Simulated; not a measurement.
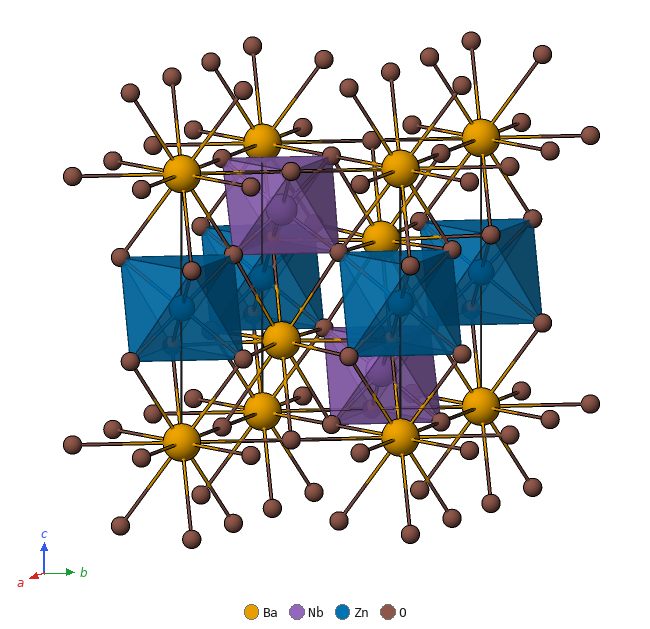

This polyhedral model is shown slightly off an axis. The conventional unit cell is outlined; an atom on or near a face, edge or corner is repeated at each equivalent position. A few atoms beyond the faces are included.

Ba3Nb2ZnO9, space group P-3m1 (No. 164), a = 5.788 Å, b = 5.788 Å, c = 7.110 Å, α = 90.00°, β = 90.00°, γ = 120.00°. It goes back to a structure listed in the Materials Project. Earlier steps of the study, as a rule a relaxation of our own, may have changed the cell and positions, so they can lie some per cent off the listed ones. It was run through an electronic-structure code as a DFT input.

This one geometry was computed with an electronic-structure code (DFT, plane waves, PAW) at five levels of theory: r2SCAN, PBE0, PBE with spin-orbit coupling, HSE06 and PBE. It was relaxed beforehand with r2SCAN.

> Which level gives the highest pressure at this volume, and what does that say about its equilibrium volume?

Highest: PBE with spin-orbit coupling (3.3 GPa) and PBE (3.3 GPa), which points to the largest equilibrium volume. Lowest, with the smallest volume: PBE0 (-1.8 GPa) and HSE06 (-1.8 GPa). Levels within 0.5 GPa of each other can't be told apart.

> How does the band gap change with the level of theory?

PBE with spin-orbit coupling: a gap of 2.94 eV, indirect; PBE: a gap of 2.96 eV, indirect; r2SCAN: a gap of 3.36 eV, indirect; HSE06: a gap of 4.35 eV, indirect; PBE0: a gap of 5.11 eV, indirect.

> Collect the results in a table.

| level | cutoff (eV) | k-mesh of the run's cell | gap (eV) | pressure (GPa) |
| --- | --- | --- | --- | --- |
| r2SCAN | 500 | 6×6×4 | 3.36 | 0.0 |
| PBE0 | 420 | 6×6×2 | 5.11 | -1.8 |
| PBE with spin-orbit coupling | 420 | 6×6×4 | 2.94 | 3.3 |
| HSE06 | 420 | 6×6×2 | 4.35 | -1.8 |
| PBE | 420 | 6×6×4 | 2.96 | 3.3 |

Gaps are taken on the k-mesh, the band path or extra points of each run.

Timing: 5 timed runs behind this (inputs of 15 atoms) needed 8.2 s to 4 min of wall time each (median 44 s), on one NVIDIA H100 GPU, with 2 threads of AMD EPYC 7R13 (Zen 3). For example: r2SCAN single point, 8.2 s; PBE band structure, 9.3 s; HSE06 single point, 3 min; PBE0 single point, 4 min. Each time covers all that its run computed. The hosts were shared, so the times are rough. The program was a development build.
